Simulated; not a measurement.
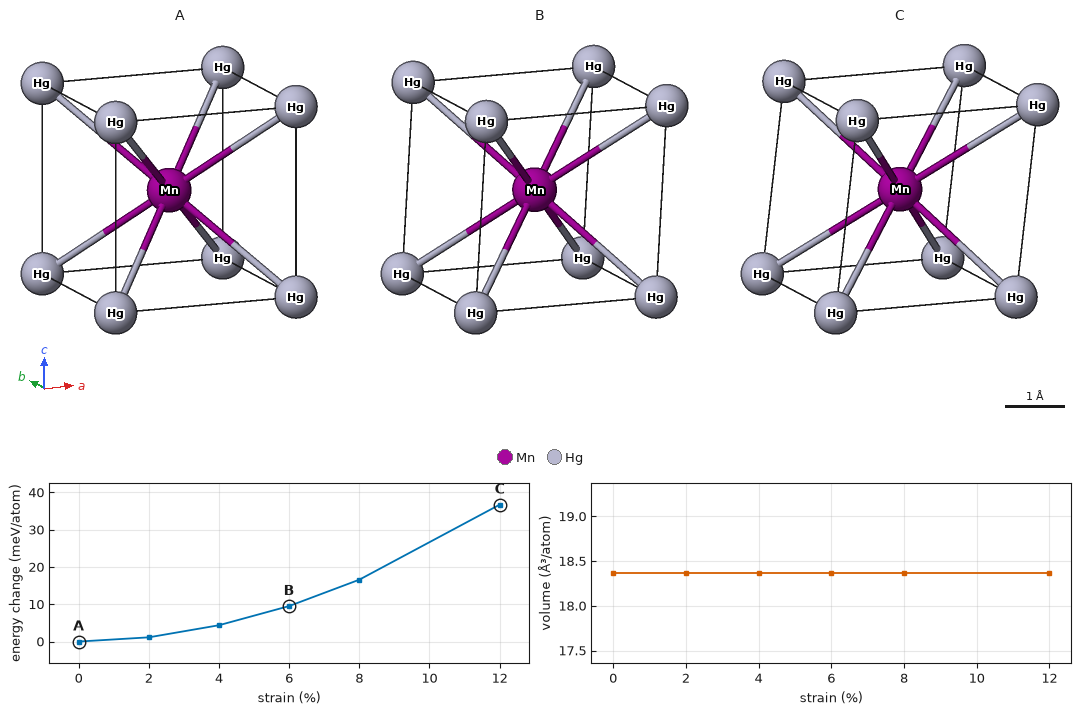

Members of a series of calculations on solid MnHg (set up in P4/mmm), marked on the first curve. The picture is a ball-and-stick view of the cell of the calculation, seen slightly off an axis.

All numbers below come from DFT PBE, scalar-relativistic, plane waves, PAW. Set-up: plane-wave cutoff 420 eV; k-point mesh 12 × 12 × 12; occupations gaussian; smearing width 0.1 eV; collinear spin.

### Describe the series.

Shear of c along a, cell held, atoms relaxed. A (strain 0.0 %): energy change 0.0 meV/atom, volume 18.37 Å³ per atom. B (strain 6.0 %): energy change 9.5 meV/atom, volume 18.37 Å³ per atom. C (strain 12.0 %): energy change 36.7 meV/atom, volume 18.37 Å³ per atom. The rest compares A with C. The drawn cell changes at constant volume: a = b unchanged at 3.322 Å, c 3.328 → 3.352 Å (+0.7 %), β 90.0° → 83.2°. Near-neighbour distances before and after: Hg–Mn 2.879 → 2.768 to 2.998 Å.

Cost: 6 of the runs behind this (PBE single point; inputs of 2 atoms) took 23 to 65 s of wall time each (median 57 s), on one thread (processor not recorded). The program was a development build.
